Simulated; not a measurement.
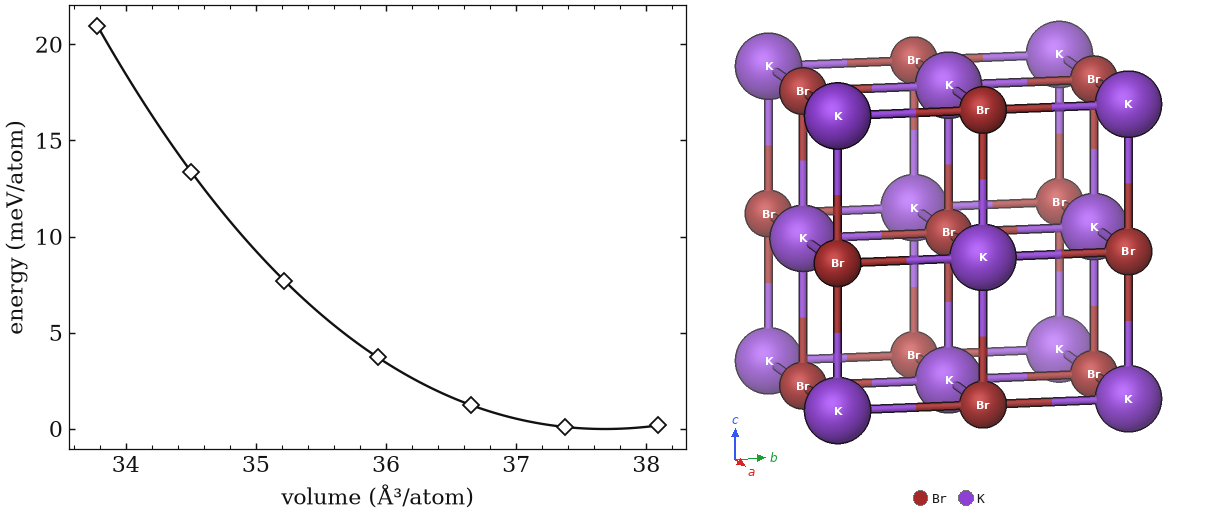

The picture above shows the energy against volume for KBr, space group Fm-3m (No. 225). The conventional cell is drawn beside the plot.

The given structure:
```cif
data_structure
_symmetry_space_group_name_H-M 'P 1'
_symmetry_Int_Tables_number 1
_cell_length_a 4.6669
_cell_length_b 4.6669
_cell_length_c 4.6669
_cell_angle_alpha 60.000
_cell_angle_beta 60.000
_cell_angle_gamma 60.000
_cell_volume 71.87
loop_
_atom_site_label
_atom_site_type_symbol
_atom_site_fract_x
_atom_site_fract_y
_atom_site_fract_z
_atom_site_occupancy
Br1 Br 0.50000 0.50000 0.50000 1
K1 K 0.00000 0.00000 0.00000 1
```

Calculation: all-electron LAPW DFT, no spin polarisation; energies at scaled volumes of the given cell, shape and fractions fixed, counted from the fit's minimum, third-order Birch-Murnaghan fit. Level: PBE.

- k mesh: 7×7×7
- occupations: Fermi–Dirac
- smearing width: 0.05 eV
- potentials: all electron LAPW, scalar relativistic
- program settings: basis error eV/atom 0.0005

This calculation gives: equilibrium volume 37.68 Å³/atom and bulk modulus 13.5 GPa.

Now Br is replaced by F on all its sites, which gives KF in the same structure. The second calculation uses k mesh 9×9×9. How do these quantities change?

The equilibrium volume falls from 37.68 to 19.91 Å³/atom (−47 %) and the bulk modulus rises from 13.5 to 29.0 GPa (+115 %).

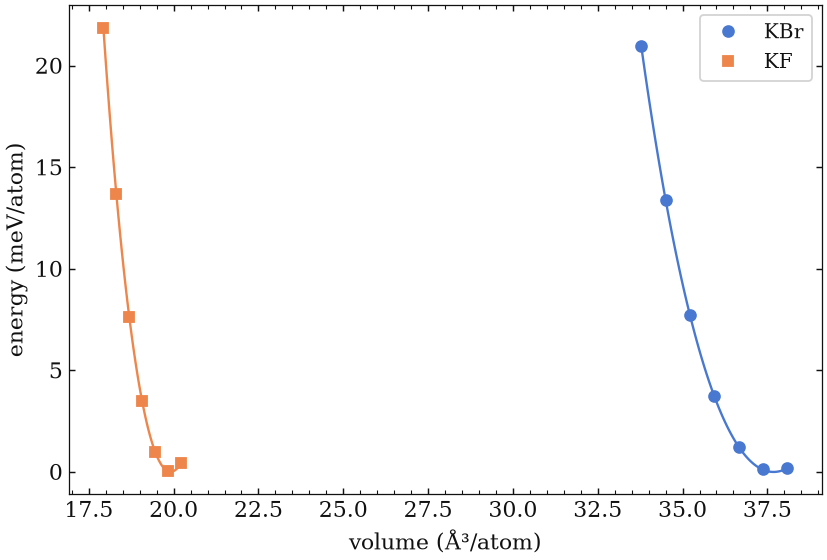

The two results together.

V0 and the bulk modulus come from third-order Birch–Murnaghan fits.

Of two timed runs behind this (PBE equation of state; inputs of 2 atoms), the shorter needed 16 s of wall time and the longer 38 s, on one thread of Arm Neoverse V1 or Intel Xeon 6975P-C (Granite Rapids). The hosts were shared, and the program was a development build.
